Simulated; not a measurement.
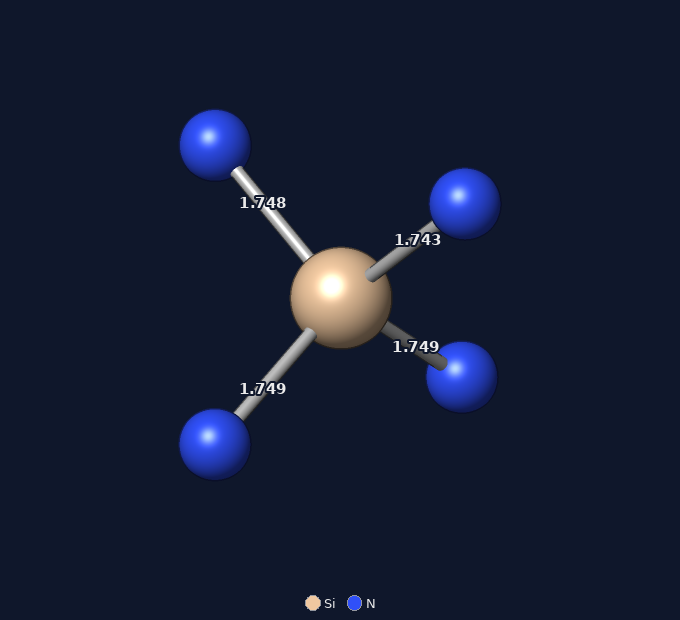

The surroundings of site Si1 (at 0.769, 0.175, 0.250) in Si₃N₄ (P6_3/m, No. 176), with bond lengths in Å.

Origin of the cell: the end point of a relaxation with DFT, PBE, plane waves, PAW.

```xyz
14
Lattice="7.6636 0.0000 0.0000 -3.8318 6.6369 0.0000 0.0000 0.0000 2.9264" Properties=species:S:1:pos:R:3 pbc="T T T"
Si    5.2220    1.1615    0.7316
Si    1.6051    5.1032    2.1948
Si    4.0467    3.9416    0.7316
Si   -1.3902    5.4753    2.1948
Si    2.2267    1.5337    0.7316
Si   -0.2149    2.6952    2.1948
N    -1.0282    2.1902    0.7316
N     5.2528    0.2046    2.1948
N     2.4492    4.6513    0.7316
N     4.8600    4.4467    2.1948
N    -1.4210    6.4322    0.7316
N     1.3827    1.9855    2.1948
N     3.8318    2.2123    0.7316
N     0.0000    4.4246    2.1948
```

Bond valence s = exp((R0 − d)/b), R0 fitted to published crystal structures with b = 0.37 Å; R0 in Å: Si4+–N 1.740.

Question: Calculate the bond-valence sum of Si1 from the bonds drawn.

Answer: 1 × 0.992 + 1 × 0.979 + 2 × 0.976 = 3.92 v.u., against a formal valence of 4: a close match.

Question: And over the whole structure?

Answer:
```json
{"site": "Si1", "x, y, z": "0.769, 0.175, 0.250", "formal valence": "+4", "bond-valence sum": "4.04", "difference": "0.04"}
{"site": "N1", "x, y, z": "0.031, 0.330, 0.250", "formal valence": "−3", "bond-valence sum": "3.02", "difference": "0.02"}
{"site": "N2", "x, y, z": "0.667, 0.333, 0.250", "formal valence": "−3", "bond-valence sum": "3.07", "difference": "0.07"}
```

These sums include all anions within 5 Å. The global instability index (root mean square of the differences over all atoms) is 0.04 v.u.: little strain. Cells relaxed with PBE tend to have slightly long bonds, which would lower such sums; a cell held at other lengths needn't follow.

Timing: the PBE relaxation behind this (14 atoms in its input) needed 29 s of wall time on one NVIDIA H100 GPU, with 2 threads of AMD EPYC 7R13 (Zen 3). The host was shared with other jobs. The program was a development build.
